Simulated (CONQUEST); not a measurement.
GaSb: band-structure run

GaSb (4 atoms in the cell), computed with Kohn-Sham DFT of a periodic cell, PW91, PseudoDojo NC PBE, no spin polarisation (CONQUEST 1.3).

The structure derives from an entry of the Crystallography Open Database. It belongs to a series of runs on one base structure; here: edges of the box strained at random at fixed volume.

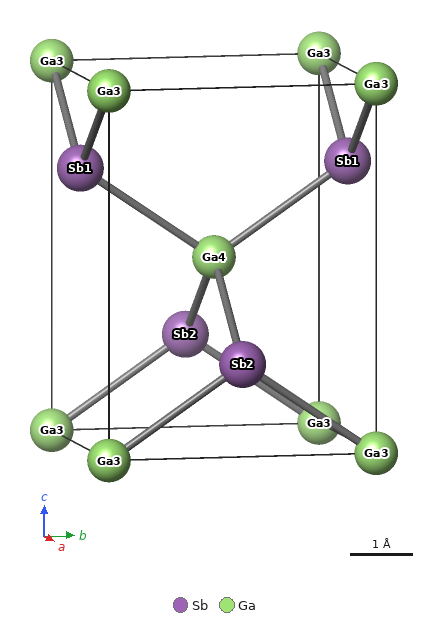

The structure (ball-and-stick view of the cell of the calculation, set on other vectors, seen slightly off an axis; atoms are numbered from 1 in the order of the input). Near neighbours in the crystal (not all of them lie inside the picture): Sb has 4 Ga at 2.60 to 2.70 Å; Ga has 4 Sb at 2.60 to 2.70 Å.

## Input file
```
IO.Title GaSb
IO.Coordinates coords.dat
IO.FractionalAtomicCoords T
IO.Iprint 2
IO.Iprint_init 1
General.NumberOfSpecies 2
General.PseudopotentialType hamann
General.DistanceUnits A
General.FunctionalType -109134
General.DifferentFunctional T
AtomMove.TypeOfRun static
AtomMove.FullStress T
Grid.GridCutoff 100
DM.SolutionMethod diagon
Diag.MPMesh F
Diag.kT 0.00183747
minE.SCTolerance 1e-6
SC.MaxIters 100
minE.SelfConsistent F
General.LoadRho T
Diag.KspaceLines T
Diag.NumKptLines 12
Diag.NumKpts 8
IO.writeDOS T
%block ChemicalSpeciesLabel
1 121.750 Sb
2 69.720 Ga
%endblock
%block Diag.KpointLines
0.000000 0.000000 0.000000
0.000000 -0.500000 0.000000
0.000000 -0.500000 0.000000
-0.500000 -0.500000 0.000000
-0.500000 -0.500000 0.000000
-0.500000 0.000000 0.000000
-0.500000 0.000000 0.000000
0.000000 0.000000 0.000000
0.000000 0.000000 0.000000
0.000000 0.000000 -0.500000
0.000000 0.000000 -0.500000
0.000000 -0.500000 -0.500000
0.000000 -0.500000 -0.500000
-0.500000 -0.500000 -0.500000
-0.500000 -0.500000 -0.500000
-0.500000 0.000000 -0.500000
-0.500000 0.000000 -0.500000
0.000000 0.000000 -0.500000
-0.500000 0.000000 0.000000
-0.500000 0.000000 -0.500000
0.000000 -0.500000 -0.500000
0.000000 -0.500000 0.000000
-0.500000 -0.500000 0.000000
-0.500000 -0.500000 -0.500000
%endblock
```

Command:
```bash
Conquest (self-consistent run, then this one in the same folder)
```

## The program's output
```
Simulation cell dimensions:     4.4665 A  x     4.2247 A  x     6.0678 A

      Atomic coordinates (A )
         Atom         X         Y         Z  Species
            1    0.0000    3.9917    2.8666        1
            2    4.2203    0.0000    8.5999        1
            3    0.0000    0.0000    0.0000        2
            4    4.2203    3.9917    5.7333        2
    Using
        This calculation includes non-local pseudopotentials,
         with a maximum core radius of      8.05697590

    Job title: GaSb
    Job to be run: static calculation

    Ground state search:
      Support functions represented with PAO basis
      1:1 PAO to SF mapping
      Non-spin-polarised electrons
      Solving for the K matrix using diagonalisation
      Using Fermi-Dirac smearing

    Integration grid size:     40 x   36 x   60

    Integration grid spacing:  0.112 A  x 0.117 A  x 0.101 A

    Number of species:  2
    --------------------------------------------------------
    |   #  mass (au)  Charge (e)  SF Rad (A )  NSF  Label  |
    --------------------------------------------------------
    |   1    121.750      15.000        4.107   18  Sb     |
    |   2     69.720      13.000        4.459   18  Ga     |
    --------------------------------------------------------

    LibXC version:  6. 2. 2
    Using the GGA functional Perdew & Wang 91
    Using the GGA functional Perdew & Wang 91

           radial cut-off to be used is taken to be max PAO cut-off radius for this species:    7.435009

           greatest ang. mom. for making density from PAOs:  2

           radial cut-off to be used is taken to be max PAO cut-off radius for this species:    8.056976

           greatest ang. mom. for making density from PAOs:  2
    Minimum blocs/proc is     1350. Maximum blocs/proc is     1350
    set_atom_dens: In set_atomic_density, electrons :      56.000000000000
 matrix_size & matrix_size_padH =           72          72

    Screened ion int: energy:    -258.802277021138 Ha

          Harris-Foulkes Energy            :      -335.108107141271887 Ha
          GroundState Energy (E-(1/2)TS)   :      -335.108230412904504 Ha
          Free Energy (E-TS)               :      -335.108353684537121 Ha
          DFT Total Energy                 :      -335.049734802056605 Ha
          Total number of electrons        :        56.000060216327654
      | Number of electrons      =        56.000060
      |* band energy as 2Tr[K.H] =       -44.467309067180103 Ha
      |  screened ion-ion energy =      -258.802277021137513 Ha
      |  Ha correction           =         0.943490735865351 Ha
      |  XC correction           =       -32.782011788819609 Ha
      | GS Energy as E-(1/2)TS   =      -335.108230412904504 Ha
      | Free Energy as E-TS      =      -335.108353684537121 Ha
      |* Harris-Foulkes energy   =      -335.108107141271887 Ha
      |* DFT total energy        =      -335.049734802056605 Ha
      |  estimated accuracy      =        -0.058372339215282 Ha
    get_E_and_F: Change in energy during last step of electronic optimisation:  0.00000E+00

    BIBLIOGRAPHY: Please consider citing the following references in the conquest.bib file

    CONQUEST:         Bowler2002pt, Miyazaki2004, Nakata2020
    Basis:            Bowler2019
    DM:               Bowler:2006xr
    Pseudopotentials: Hamann2013, Bowler2019
    XC references from LibXC:
      J. P. Perdew. In P. Ziesche and H. Eschrig, editors, Proceedings of the 75. WE-Heraeus-Seminar and 21st Annual Internati
      J. P. Perdew, J. A. Chevary, S. H. Vosko, K. A. Jackson, M. R. Pederson, D. J. Singh, and C. Fiolhais.,  Phys. Rev. B 46
      J. P. Perdew. In P. Ziesche and H. Eschrig, editors, Proceedings of the 75. WE-Heraeus-Seminar and 21st Annual Internati
      J. P. Perdew, J. A. Chevary, S. H. Vosko, K. A. Jackson, M. R. Pederson, D. J. Singh, and C. Fiolhais.,  Phys. Rev. B 46

    Warnings written to file Conquest_warnings; please check
```

## File coords.dat
```
    4.4665480000     0.0000000000     0.0000000000
    0.0000000000     4.2246790000     0.0000000000
    0.0000000000     0.0000000000     6.0678200000
4
  0.0000000000   0.5000000000   0.2500000000 1 T T T
  0.5000000000   0.0000000000   0.7500000000 1 T T T
  0.0000000000   0.0000000000   0.0000000000 2 T T T
  0.5000000000   0.5000000000   0.5000000000 2 T T T
```

## Key numbers

```json
{"quantity": "outcome", "value": "converged"}
{"quantity": "space group (tolerance 0.01 Å)", "value": "Imm2 (44)"}
{"quantity": "electrons treated", "value": "56"}
{"quantity": "Fermi energy of the self-consistent step", "value": "−4.372 eV"}
{"quantity": "gap on the band path", "value": "0.10 eV"}
{"quantity": "hardware", "value": "1 thread of Intel Xeon (Sapphire Rapids), 16 GiB of memory available, shared host"}
{"quantity": "wall time", "value": "8.5 s"}
{"quantity": "peak memory", "value": "0.42 GiB"}
```

## Remarks

Further notes kept with the run: read_and_write: Functional in input file differs to pseudopotential but proceeding: -109134 101. Points of doubt noted for this run: output prints bohr positions as angstrom; potential of other functional.
